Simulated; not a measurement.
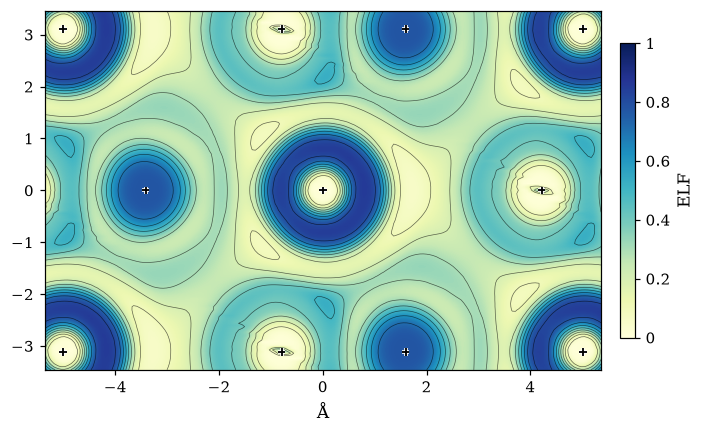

The electron localisation function on a plane through atoms (crosses mark nuclei in the plane).

Method: DFT PBEsol, scalar-relativistic, plane waves, PAW.

Candidates:
A. Mg₃Sb₂, a = 4.55 Å, b = 4.55 Å, c = 7.18 Å, α = 90.00°, β = 90.00°, γ = 120.00°. Space group P-3m1.
B. ZnO, a = 3.23 Å, b = 3.23 Å, c = 5.21 Å, α = 90.00°, β = 90.00°, γ = 120.00°. Space group P6₃mc.
C. LaGe₃Rh, a = 4.40 Å, b = 4.40 Å, c = 10.02 Å, α = 90.00°, β = 90.00°, γ = 90.00°. Space group I4mm; a cell that goes back to a database of computed crystals (as listed there, or changed since), not necessarily the ambient phase; computed without spin polarisation.

Question: Which system is this?

Answer: Candidate C: LaGe₃Rh on the (11̄0) plane of the conventional cell, which holds La, Ge and Rh. Ge–Rh (2.39 Å): the ELF is about 0.35 at the midpoint. La–Ge (3.21 Å): the ELF is about 0.15 at the midpoint; no localised pair shows between them.

Run times: 3 timed runs behind this (PBEsol cell relaxation; inputs of 4 to 5 atoms) needed 14 s to 8.8 min of wall time each, on 2 threads of Intel Xeon 6975P-C (Granite Rapids) or Intel Xeon at 2.5 GHz (Skylake/Cascade Lake). The hosts were shared, and the program was a development build.
